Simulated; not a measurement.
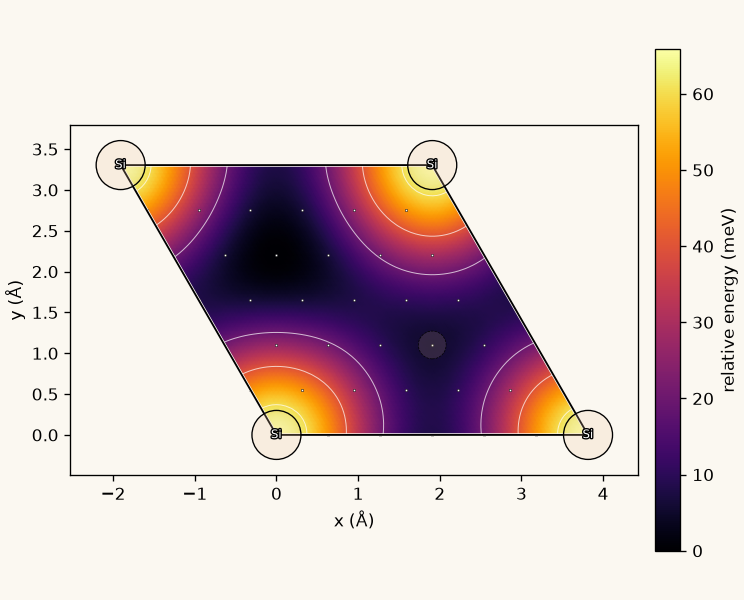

CO on a Si(001) slab cut from the P6_3/mmc phase, its upper half relaxed before the scan (32 atoms of substrate and one adsorbate in a 2 × 2 cell). 
- CO (O end down) is moved over the surface cell at a fixed height above a rigid substrate; the origin of the map has the adsorbate above Si29; the height is held at 3.10 Å.
- Places are given modulo a cell vector. The map is drawn in real space over the plane of the surface.
- The scan uses a 6 × 6 grid; 10 points were computed and 26 follow by symmetry.
- Places are given in fractions of the 1 × 1 surface cell.
- All energies are given in meV relative to the lowest grid point.
- At a fixed height the lowest place need not be the adsorption site.
- Computed with DFT PBE+D3(BJ), scalar-relativistic, plane waves, PAW. Settings: cutoff 420 eV, k-mesh 6×6×1, gaussian smearing 0.05 eV, no spin polarisation.

Drawn: a smooth colour map with a few white contour lines, dots at the grid points, labelled circles for the atoms of the top layer and small ones for the second layer, the outline of one cell of the plane. Between grid points the surface is interpolated.

The lowest grid point is at a threefold hollow, (2/6, 4/6) of the cell vectors. There is a further well near a threefold hollow over a second-layer Si atom, (4/6, 2/6) of the cell vectors (5.6 meV above the lowest at that grid point). The highest grid point, the top site over a surface Si atom, (0/6, 0/6) of the cell vectors, lies 65.9 meV above the lowest. On the interpolated surface the easiest way out of the lowest well to the well at a threefold hollow over a second-layer Si atom, (4/6, 2/6) of the cell vectors passes a barrier of about 8.6 meV.

CO is replaced by N₂; all else is set up alike.

What will the new map look like?

Answer. The lowest place stays at a threefold hollow, (2/6, 4/6) of the cell vectors. The span from the lowest to the highest grid point grows from 65.9 to 90.1 meV. The easiest pass out of the lowest well goes from about 8.6 to about 11 meV on the interpolated surfaces. Higher wells of the new map: a threefold hollow over a second-layer Si atom, (4/6, 2/6) of the cell vectors, 7.2 meV up (that grid point lay 5.6 meV up before).

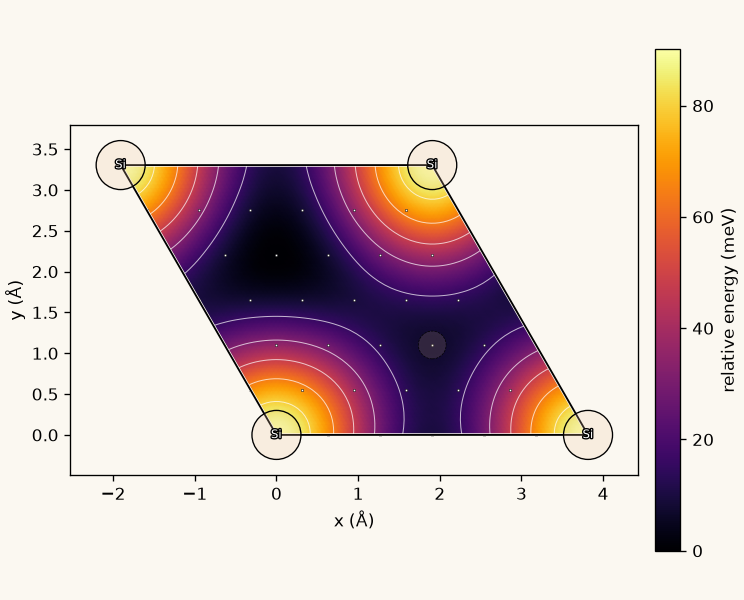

The map after the change, on a colour scale of its own. The picture shows a smooth colour map with a few white contour lines, dots at the grid points, labelled circles for the atoms of the top layer and small ones for the second layer, the outline of one cell of the plane. Between grid points the surface is interpolated.

PAW datasets: the set soft_1.

Of two timed runs behind this (inputs of 34 atoms), the shorter took 6.9 min of wall time and the longer 30 min, on 2 threads of AMD EPYC 9R45 (Zen 5) or Arm Neoverse V2. Launch command: `dft run input.yaml --threads 2 --pin off --max-ram 6144MiB --backend cpu --events-out ev --progress --plain --runs-dir out`. The hosts were shared with other jobs. The program was a development build.
